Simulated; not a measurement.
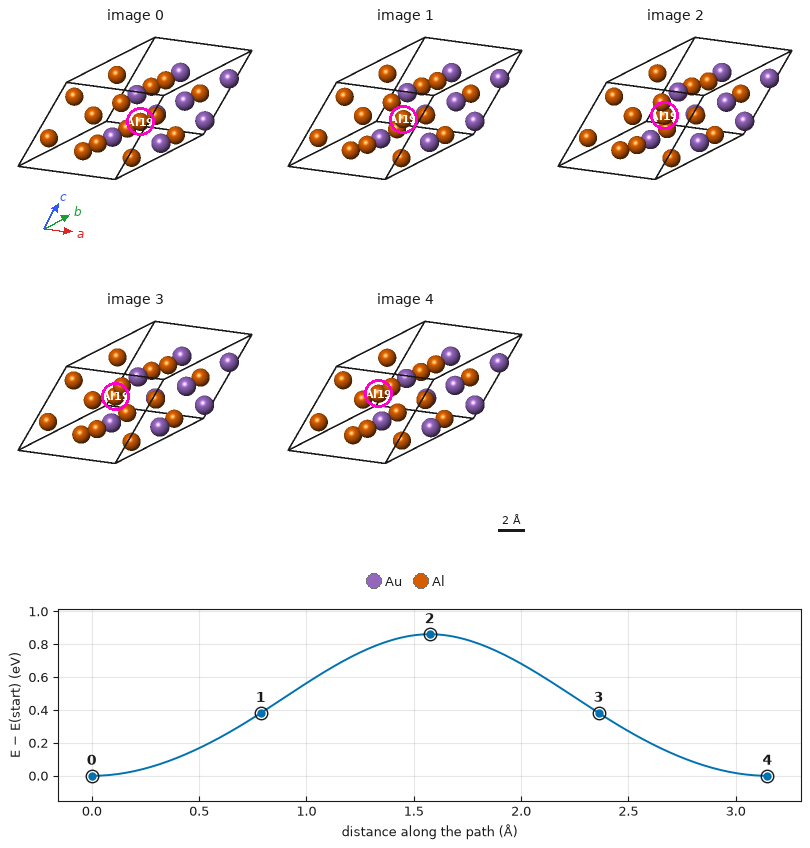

NEB run on a defect cell of composition Al$_{15}$Au$_{8}$ with an Al vacancy (23 atoms in the cell). Images are numbered from 0 (start) to 4 (end). A spheres-only model of the reduced simulation cell (origin moved), seen from a free direction. The moving atom is ringed, with any periodic copies. Lengths and directions refer to the drawn axes.

The calculation used an electronic-structure code, DFT, PAW plane waves, PBE. Settings: plane-wave cutoff 420 eV; k-point mesh 2 × 2 × 2; Fermi-Dirac smearing 0.05 eV; 3 movable images; climbing image; force threshold 0.1 eV/Å; iteration limit 40.

Question: Describe the mechanism and the energy profile.

Answer: It is a vacancy jump: a nearby atom moves into the empty site and leaves its own site empty. An Al atom travels furthest, 2.80 Å from end to end, along [−1 −1 1], on a straight line. At the highest image its nearest neighbour (Au) is 2.41 Å away, against 2.56 Å at the start, and the surrounding atoms stand up to 0.25 Å off the mean of their end positions. The barrier is about 0.86 eV in both directions, with image 2 at the top; the ends have the same energy. The band converged in 4 iterations. The largest component of the band force went from 2.8 to 0.052 eV/Å. The climbing image converged on the top of the path. Its curvatures weren't checked. The force threshold of 0.1 eV/Å is loose, so the barrier is approximate.

Limits of the set-up: the k-point mesh may be coarse for a cell with partly filled bands; the periodic images lie only 8.5 Å apart, so the values are limited by the cell's size.

The run took 43 s on 4 threads of AMD EPYC 9R45 96-Core Processor (Zen 5) (shared host), peak memory 2.4 GiB.
